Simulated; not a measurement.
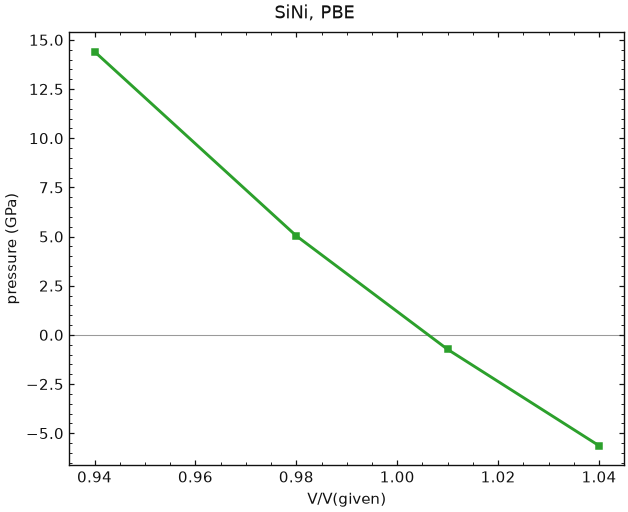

The figure shows the pressure against V/V(given) for SiNi, space group Pmmn (No. 59).

The given structure:
```xyz
4
Lattice="3.0266 0.0000 0.0000 0.0000 3.2735 0.0000 0.0000 0.0000 4.6978" Properties=species:S:1:pos:R:3 pbc="T T T"
Si    1.5133    1.6367    3.9570
Si    0.0000    0.0000    0.7408
Ni    1.5133    1.6367    1.6170
Ni    0.0000    0.0000    3.0808
```

Method: periodic Kohn-Sham DFT of a crystal at fixed atoms, scaled to the stated factor times the given cell; pressure positive in compression. Level: PBE, collinear spin. The state reached is without moments.

method all-electron PAW; relativity scalar; k mesh 11×10×7; occupations Fermi–Dirac; smearing width 0.05 eV; nucleus Gaussian.

V(given) is 11.64 Å³/atom.

From this curve and the settings, what does the calculation give for the largest field gradient Vzz at the same points?

The largest field gradient Vzz rises from −3.492 1e21 V/m² at V/V(given) 0.94 to −3.298 1e21 V/m² at 1.04.

```tsv
V/V(given)	largest field gradient Vzz (1e21 V/m²)
0.94	-3.492
0.98	-3.413
1.01	-3.356
1.04	-3.298
```

Note: no gap: field gradients move with the k mesh; the moment on Ni can depend on the start; the atomic fractions, and in a volume scan the shape, are frozen while scaling, which makes layered, chain and framework solids too stiff.

Cost: 4 timed runs behind this (inputs of 4 atoms) needed 76 s to 2.1 min of wall time each, on one thread of Arm Neoverse V2. Launch command: `dft run input.yaml --threads 1 --pin off --max-ram 6144MiB --backend cpu --events-out ev --progress --plain --runs-dir out`. The hosts were shared, and the program was a development build.
